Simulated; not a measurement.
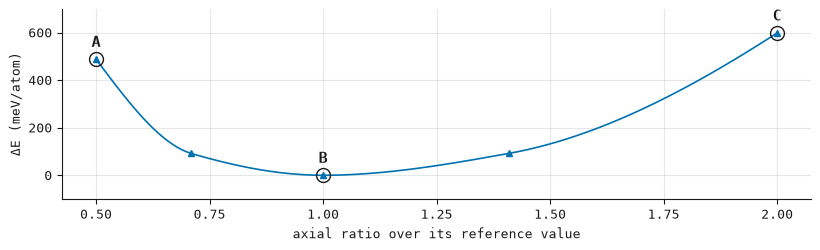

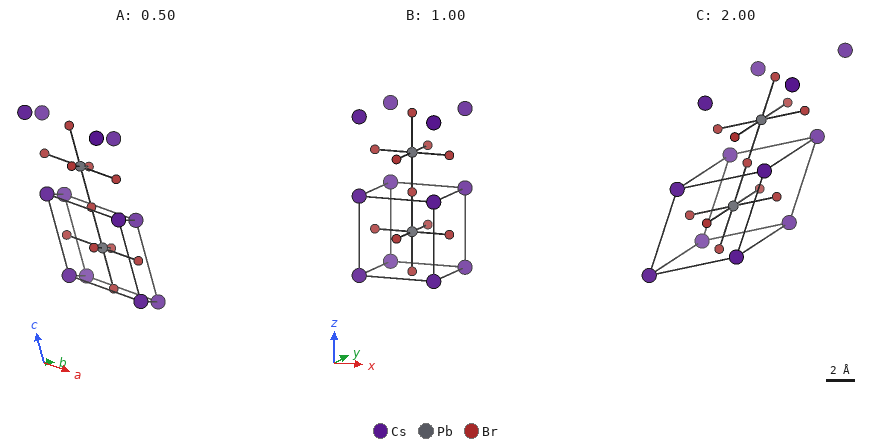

A scan of crystalline CsPbBr3 (Pm-3m): the ratio of the cell's length along [111] to its lengths across, counted as 1 for the reference, is changed at fixed volume (a trigonal path), with the atoms kept at their fractional coordinates. x, y and z are the Cartesian axes of the input. The lettered frames are marked on the plot. The picture is a ball-and-stick view of the cell of the calculation, repeated 1 × 1 × 2 with one cell outlined, seen slightly off an axis.

These are results of DFT LDA, scalar-relativistic, plane waves, PAW, not measurements. (plane-wave cutoff 420 eV; k-point mesh 6 × 6 × 6; occupations gaussian; smearing width 0.05 eV; no spin polarisation). Energies (free energies at the smearing named) are counted from the cell as listed in its source, which wasn't relaxed.

Describe the profile.

Of the computed points the lowest is at the relative ratio 1.00, 0 meV/atom. The unrelaxed reference is under a pressure of −1.2 GPa. The distortion takes the space group from Pm-3m to R-3m. At the relative ratio 2.00 the cell of the drawing goes a 5.870 → 6.589 Å, b 5.870 → 6.589 Å, c 5.870 → 6.589 Å, α 90.0° → 60.0°, β 90.0° → 60.0°, γ 90.0° → 60.0°. The band gap on the mesh, 1.39 eV in the reference, closes at 2.00.

Cost: 5 of the runs behind this (LDA single point; inputs of 5 atoms) needed 5.7 to 9.9 s of wall time each (median 8.8 s), on one thread (processor not recorded). The program was a development build.
